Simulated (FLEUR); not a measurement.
# Bi2Se3: 5 runs along one coordinate

System: Bi2Se3 (R-3m, 5 atoms in the cell).
Method: Kohn-Sham DFT of a periodic cell, PBE, all-electron, no spin polarisation (FLEUR MaX-R8.1 (later development tree)).

The 5 runs differ only in the geometry, by an even scaling of the cell at fixed fractional positions. The structure derives from an entry of the Crystallography Open Database.

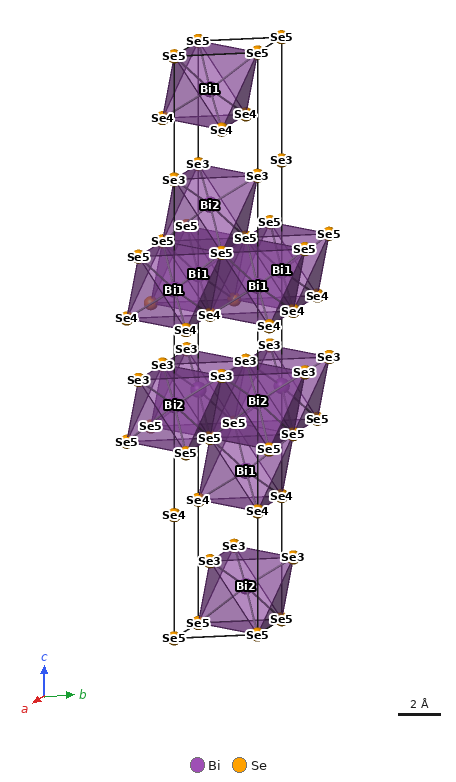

Figure 1. The structure of run 3 (polyhedral view of the cell 3 times as large as that of the calculation, set on its symmetry axes, seen slightly off an axis; polyhedra are completed across the faces of the cell; atoms are numbered from 1 in the order of the input).

### Input of run 3
```
<?xml version="1.0" encoding="UTF-8" standalone="no"?>
<fleurInput fleurInputVersion="0.39">
   <comment>
      Bi2Se3                                                                                              
   </comment>
   <calculationSetup>
      <cutoffs Kmax="3.5" Gmax="17.5" GmaxXC="17.5" numbands="0"/>
      <scfLoop itmax="60" minDistance="0.00001" maxIterBroyd="15" imix="Anderson" alpha="0.05" precondParam="0.0" spinf="2.0" sdNocoIR="T"/>
      <coreElectrons ctail="T" frcor="F" kcrel="0" coretail_lmax="0"/>
      <xcFunctional name="pbe" relativisticCorrections="F"/>
      <magnetism jspins="1"/>
      <soc l_soc="F" theta="0.0" phi="0.0" spav="F"/>
      <expertModes spex="0" secvar="F"/>
      <geometryOptimization l_f="F" forcealpha="1.0" forcemix="BFGS" epsdisp="0.00001" epsforce="0.00001"/>
      <ldaU l_linMix="F" mixParam="0.05" spinf="1.0"/>
   </calculationSetup>
   <cell>
      <bzIntegration valenceElectrons="90.0" mode="hist" fermiSmearingEnergy="0.00183747">
         <kPointListSelection listName="default-1"/>
         <!-- k-points included here -->
         <xi:include xmlns:xi="http://www.w3.org/2001/XInclude" href="kpts.xml"> </xi:include>
      </bzIntegration>
      <!-- symmetry operations included here -->
      <xi:include xmlns:xi="http://www.w3.org/2001/XInclude" href="sym.xml"> </xi:include>
      <bulkLattice scale="1.0000000000">
         <bravaisMatrix>
            <row-1>    3.9145676671088996     2.2600766963166103    18.0380657679522081</row-1>
            <row-2>   -3.9145676671088996     2.2600766963166103    18.0380657679522081</row-2>
            <row-3>    0.0000000000000000    -4.5201533928221931    18.0380657679522081</row-3>
         </bravaisMatrix>
      </bulkLattice>
   </cell>
   <atomSpecies>
      <species name="Bismuth (Bi)" element="Bi" atomicNumber="83">
         <mtSphere radius="2.62" gridPoints="879" logIncrement="0.015"/>
         <atomicCutoffs lmax="9" lnonsphr="7"/>
         <electronConfig flipSpins="F">
            <coreConfig>(1s1/2) (2s1/2) (2p1/2) (2p3/2) (3s1/2) (3p1/2) (3p3/2) (4s1/2) (3d3/2) (3d5/2) (4p1/2) (4p3/2) (5s1/2) (4d3/2) (4d5/2) (4f5/2) (4f7/2)</coreConfig>
            <valenceConfig>(5p1/2) (5p3/2) (6s1/2) (5d3/2) (5d5/2) (6p1/2) (6p3/2)</valenceConfig>
            <stateOccupation state="(6p1/2)" spinUp="0.500000" spinDown="0.500000"/>
            <stateOccupation state="(6p3/2)" spinUp="1.000000" spinDown="1.000000"/>
         </electronConfig>
         <energyParameters s="6" p="6" d="5" f="5"/>
         <lo type="SCLO" l="1" n="5" eDeriv="0"/>
         <lo type="SCLO" l="1" n="5" eDeriv="1"/>
         <lo type="SCLO" l="0" n="6" eDeriv="2"/>
         <lo type="SCLO" l="2" n="5" eDeriv="2"/>
         <lo type="SCLO" l="3" n="5" eDeriv="2"/>
      </species>
      <species name="Selenium (Se)" element="Se" atomicNumber="34">
         <mtSphere radius="2.22" gridPoints="757" logIncrement="0.016"/>
         <atomicCutoffs lmax="8" lnonsphr="6"/>
         <electronConfig flipSpins="F">
            <coreConfig>(1s1/2) (2s1/2) (2p1/2) (2p3/2) (3s1/2) (3p1/2) (3p3/2)</coreConfig>
            <valenceConfig>(3d3/2) (3d5/2) (4s1/2) (4p1/2) (4p3/2)</valenceConfig>
            <stateOccupation state="(4p1/2)" spinUp="0.666667" spinDown="0.666667"/>
            <stateOccupation state="(4p3/2)" spinUp="1.333333" spinDown="1.333333"/>
         </electronConfig>
         <energyParameters s="4" p="4" d="4" f="4"/>
         <lo type="SCLO" l="2" n="3" eDeriv="0"/>
         <lo type="SCLO" l="0" n="4" eDeriv="2"/>
         <lo type="SCLO" l="1" n="4" eDeriv="2"/>
         <lo type="SCLO" l="3" n="4" eDeriv="2"/>
      </species>
   </atomSpecies>
   <atomGroups>
      <atomGroup species="Bismuth (Bi)">
         <relPos label="                   1">-.4008000000 -.4008000000 -.4008000000</relPos>
         <relPos label="                   2">.4008000000 .4008000000 .4008000000</relPos>
         <force calculate="T" relaxXYZ="TTT"/>
      </atomGroup>
      <atomGroup species="Selenium (Se)">
         <relPos label="                   3">-.2117000000 -.2117000000 -.2117000000</relPos>
         <relPos label="                   4">.2117000000 .2117000000 .2117000000</relPos>
         <force calculate="T" relaxXYZ="TTT"/>
      </atomGroup>
      <atomGroup species="Selenium (Se)">
         <relPos label="                   5">.0000000000 .0000000000 .0000000000</relPos>
         <force calculate="T" relaxXYZ="TTT"/>
      </atomGroup>
   </atomGroups>
   <output dos="F" band="F" slice="F">
      <checks vchk="F" cdinf="F"/>
      <bandDOS minEnergy="-.5*Htr" maxEnergy="0.5*Htr" sigma="0.015" storeEVData="T"/>
      <vacuumDOS vacdos="F" integ="F" star="F" nstars="0" locx1="0.0" locy1="0.0" locx2="0.0" locy2="0.0" nstm="0" tworkf="0.0"/>
      <unfoldingBand unfoldBand="F" supercellX="1" supercellY="1" supercellZ="1"/>
      <plotting iplot="0" polar="F">
         <plot TwoD="T" vec1="  1.0  0.0  0.0" vec2="  0.0  1.0  0.0" vec3="  0.0  0.0  1.0" zero="  0.0  0.0  0.0" file="plot"/>
      </plotting>
      <chargeDensitySlicing numkpt="0" minEigenval="0.0" maxEigenval="0.0" nnne="0" pallst="F"/>
      <specialOutput eonly="F"/>
      <moessbauerParams electricFieldGradient="T" isomerShift="T" coreHyperfine="T" valenceHyperfine="T"/>
      <magneticCircularDichroism mcd="F" energyLo="-10.0" energyUp="0.0"/>
   </output>
  <!-- We include the file relax.xml here to enable relaxations (see documentation) -->
  <xi:include xmlns:xi="http://www.w3.org/2001/XInclude" href="relax.xml"> <xi:fallback/> </xi:include>
</fleurInput>
```

Command:
```bash
inpgen -f crystal.txt -profile veryFastHighL; fleur_MPI
```

Run 2 has the same physical settings and fractional positions; its lattice vectors (Å) are:
```
   2.043503    1.179817    9.416327
  -2.043503    1.179817    9.416327
   0.000000   -2.359634    9.416327
```

### Results, with one run withheld

| run | volume per atom (Å³) | free energy per atom, from the lowest run given (meV) | gap on the mesh (eV) |
| --- | --- | --- | --- |
| 1 | 26.675 | 59.47 | 0.16 |
| 2 | 27.243 | ? | ? |
| 3 | 28.378 | 8.86 | 0.22 |
| 4 | 29.513 | 0.00 | 0.25 |
| 5 | 30.081 | 1.72 | 0.26 |

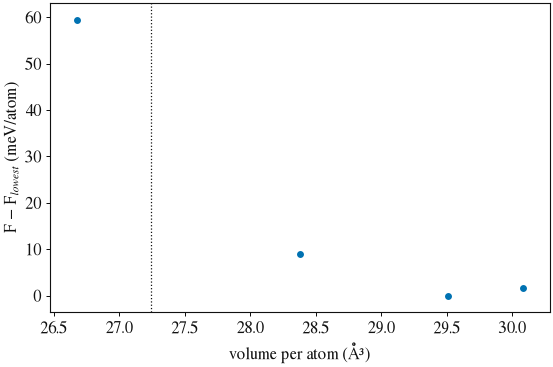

Figure 2. Free energy per atom of the runs given; the dotted line marks run 2.

Estimate the energy of run 2 from the others.

A quadratic polynomial in V^(−2/3) (the Birch–Murnaghan form), fitted to the 4 runs given, misses them by at most 0.01 meV per atom. With x = V^(−2/3) − 0.10690 Å⁻², it reads F = 5.5917 + 4946.4 x + 1.0943e+06 x² (meV per atom). At run 2 it gives 36.93 meV per atom, and the run itself gives 36.73. The fit has its minimum at 29.543 Å³ per atom, where V d²F/dV² gives 57.8 GPa. Cell shape and fractional positions are held, so this is the stiffness under even scaling; the relaxed bulk modulus wasn't computed and can be far lower in a crystal of layers, chains or molecules like this one. The gap on the mesh goes, without turning, from 0.16 eV in run 1 to 0.26 eV in run 5; run 2 has 0.18 eV. These are gaps of this functional on this mesh, which can miss the band edges; they aren't the measured gap.

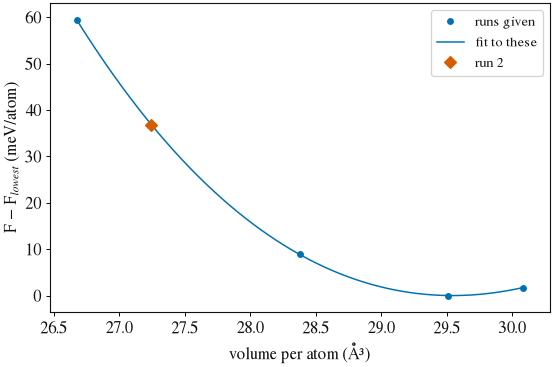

Figure 3. The fit and the withheld run.

### Output (run 2)
```
Welcome to FLEUR        (www.flapw.de)
      MaX-Release 8.1          (www.max-centre.eu)

 ========== k-point set info ==========
 Selected k-point list: default-1
 k-point list type: mesh
 8 x 8 x 8
 Number of k points: 65

 ------------Calculation Setup---------------------------
 Number of MPI-tasks      :            1
 Number of PE/node        :            1
 Number of OMP-threads    :            1
 Most efficient MPI parallelization for:
           1           5          13          65
 Additional eigenvalue parallelization possible
 Number of basis functions:          867
 Approximate size of matrices (H+S) per k-point:         0.011 GB
 --------------------------------------------------------

 Iteration:     1   Distance:       9.85515464 me/bohr^3

 Iteration:     2   Distance:       9.01921485 me/bohr^3

 Iteration:     3   Distance:       5.31366134 me/bohr^3

 Iteration:     4   Distance:       3.81272396 me/bohr^3

 Iteration:     5   Distance:       2.93288330 me/bohr^3

 Iteration:     6   Distance:       0.75221880 me/bohr^3

 Iteration:     7   Distance:       0.67749830 me/bohr^3

 Iteration:     8   Distance:       0.10902350 me/bohr^3

 Iteration:     9   Distance:       0.04727753 me/bohr^3

 Iteration:    10   Distance:       0.04632633 me/bohr^3

 Iteration:    11   Distance:       0.00844999 me/bohr^3

 Iteration:    12   Distance:       0.00727623 me/bohr^3

 Iteration:    13   Distance:       0.00112917 me/bohr^3

 Iteration:    14   Distance:       0.00045313 me/bohr^3

 Iteration:    15   Distance:       0.00051605 me/bohr^3

 Iteration:    16   Distance:       0.00045271 me/bohr^3

 Iteration:    17   Distance:       0.00028024 me/bohr^3

 Iteration:    18   Distance:       0.00018366 me/bohr^3

 Iteration:    19   Distance:       0.00008298 me/bohr^3

 Iteration:    20   Distance:       0.00001340 me/bohr^3

 Iteration:    21   Distance:       0.00000831 me/bohr^3

 ********************************************************************
 Run finished successfully
 Stop message:
   all done
 ********************************************************************
```

Notes: Spin–orbit coupling is left out, which matters for Bi.

Time and hardware: 5 timed runs behind this (PBE equation of state; inputs of 5 atoms) took 6.3 to 9.3 min of wall time each (median 7 min), on one thread of Intel Xeon 6975P-C (Granite Rapids). The hosts were shared with other jobs.
